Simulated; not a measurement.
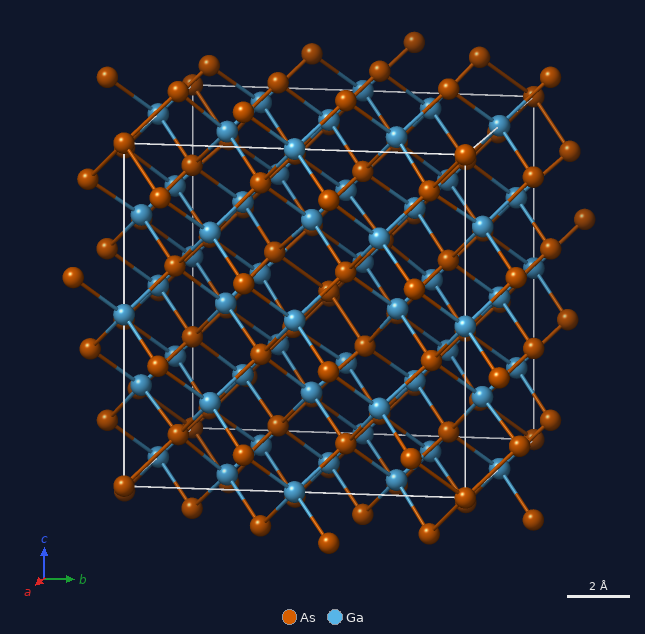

Shown here is a ball-and-stick view of the crystal, taken slightly off an axis. The wireframe shows the drawn cell (a repeat of the simulation cell). A few atoms beyond the faces are included.

Lattice parameters: a = 11.332 Å, b = 11.332 Å, c = 11.332 Å, α = 90.00°, β = 90.00°, γ = 90.00°.

Connected in the drawing: As–As up to 2.76 Å, As–Ga up to 3.08 Å (cut-off distances).

The composition is Ga$_{15}$As$_{17}$.

**What are the neighbours of Ga?**

Four As in a tetrahedral arrangement at about 2.4 Å.

**How far does the bonding extend?**

The bonds build a three-dimensional framework.

Starting structure: a structure listed in the Materials Project, repeated into a supercell with a point defect put in. The atoms were relaxed in a fixed cell with DFT r2SCAN, scalar-relativistic, plane waves, PAW.

Timing: the r2SCAN relaxation behind this (32 atoms in its input) needed 3.2 min (wall time) on 8 threads of Arm Neoverse V1, with a peak memory of 4.9 GiB. The host was shared, and the program was a development build.
